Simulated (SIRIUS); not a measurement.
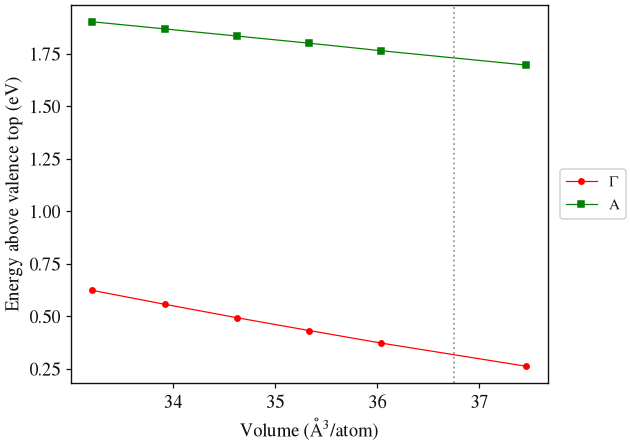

Lowest conduction level at each named k point, counted from the valence-band top at Γ. One run is left out (dotted line).

System: wurtzite CdTe, space group P6_3mc (No. 186), 4 atoms in the cell. The cell is scaled at fixed shape and fractional positions. At 35.33 Å³/atom, a = 4.633 Å, c = 7.602 Å (hexagonal axes). SIRIUS; LDA, all-electron FP-LAPW, no spin polarisation, no spin-orbit coupling, 7×7×4 k mesh, Fermi-Dirac smearing of 0.05 eV.

| volume | Γ (eV) | A (eV) |
| --- | --- | --- |
| 33.21 Å³/atom | 0.62 | 1.90 |
| 33.92 Å³/atom | 0.56 | 1.87 |
| 34.63 Å³/atom | 0.49 | 1.83 |
| 35.33 Å³/atom | 0.43 | 1.80 |
| 36.04 Å³/atom | 0.37 | 1.76 |
| 37.45 Å³/atom | 0.26 | 1.70 |

**Estimate the values at 36.75 Å³/atom.**

Fits through the other points against the logarithm of the volume give 0.32 eV at Γ and 1.73 eV at A (straight lines). The run itself gives 0.32 and 1.73 eV, within 0.01 eV of the estimates.

**Which of these conduction levels is lowest, and does that change?**

The lowest is the one at Γ, over the whole range, so among these points the gap stays direct.

**What are the deformation potentials dE/d ln V?**

Straight lines against ln V have slopes of −3.0 eV at Γ and −1.7 eV at A.

LDA, GGA and most meta-GGA functionals understate gaps. The usual form of CdTe is zincblende. Spin-orbit coupling is left out, which matters for Te.

Time and hardware: 7 timed runs behind this (LDA equation of state; inputs of 4 atoms) took 3.3 to 3.9 min of wall time each (median 3.6 min), on one thread of Arm Neoverse V1. The hosts were shared with other jobs, which can slow a run.
